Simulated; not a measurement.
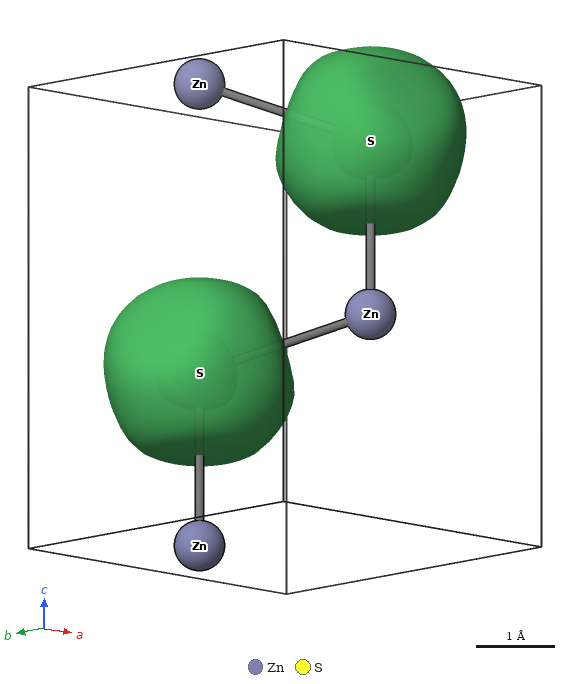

Figure. ZnS. Isosurface of the electron localisation function at 0.65 (green), seen at an oblique angle. Core shells and regions of very low density are left out. Sticks mark near contacts.

Space group P6₃mc; changed on purpose from its base cell (all atoms moved at random, sigma 0.25 A a component; relaxed back).

The calculation used DFT r2SCAN, scalar-relativistic, plane waves, PAW.

```
Zn S
1.0
     3.80672    0.00000    0.00000
    -1.90336    3.29672    0.00000
     0.00000    0.00000    6.24574
Zn S
2 2
Direct
  0.33313 0.66649 0.00538
  0.66663 0.33313 0.50538
  0.33330 0.66647 0.37962
  0.66647 0.33316 0.87962
```

Question: What do the ELF domains correspond to?

Answer: The surface consists of two regions wrapped around S (the valence shell of each), counted in one cell of 4 atoms. Regions shared between cells count once.

Values along some short contacts:
Zn–S (2.33 Å): the ELF peaks at about 0.90 in the valence shell of S, 0.8 Å from its nucleus, and is about 0.60 at the midpoint.

Question: Does the calculation give a band gap?

Answer: It is gapped, with a Kohn–Sham gap of 2.8 eV at the computed k-points, an upper bound to the gap of this method.

Time and hardware: the r2SCAN relaxation behind this (4 atoms in its input) took 5.3 min of wall time on one thread of Arm Neoverse V1, with a peak memory of 0.61 GiB. The command was `dft run input.yaml --threads 1 --pin off --max-ram 2560MiB --backend cpu --events-out ev --progress --plain --runs-dir out`. The host was shared, and the program was a development build.
